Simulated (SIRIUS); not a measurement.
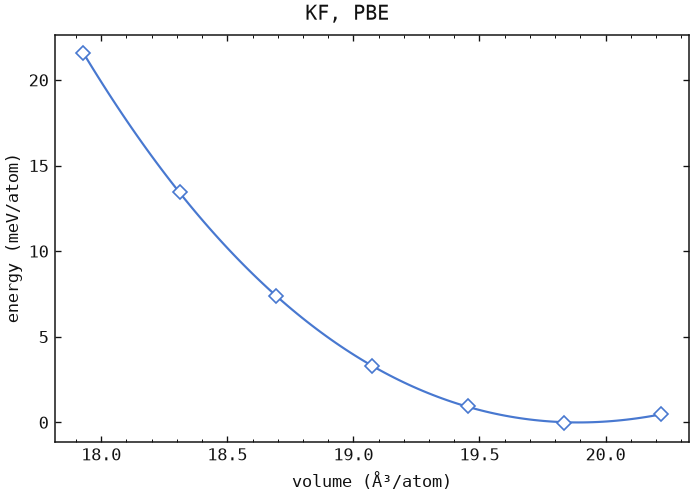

Caption: Energy against volume for KF, space group Fm-3m (No. 225).

A third-order Birch–Murnaghan fit gives V0 = 19.89 Å³/atom, B0 = 29 GPa and B′ = 5.0. The energy is 21.55 meV/atom at volume 17.93 Å³/atom and 0.49 meV/atom at 20.22 Å³/atom; the lowest computed point is at volume 19.84 Å³/atom (−0.06 meV/atom).

How it was computed, with SIRIUS 7.12.0: all-electron LAPW DFT, no spin polarisation; energies at scaled volumes of the given cell, shape and fractions fixed, counted from the fit's minimum, third-order Birch-Murnaghan fit. Level: PBE.

- k mesh: 9×9×9
- occupations: Fermi–Dirac
- smearing width: 0.05 eV
- potentials: all electron FP LAPW
- program settings: basis apw+lo standard, gk cutoff 4.48 1/bohr, pw cutoff 23 1/bohr

Cell as given: a = 3.779 Å, b = 3.779 Å, c = 3.779 Å, α = 60.00°, β = 60.00°, γ = 60.00°; 2 atoms.

Cost: the PBE equation of state behind this (2 atoms in its input) took 12 min on one thread of Arm Neoverse V1. The host was shared with other jobs.
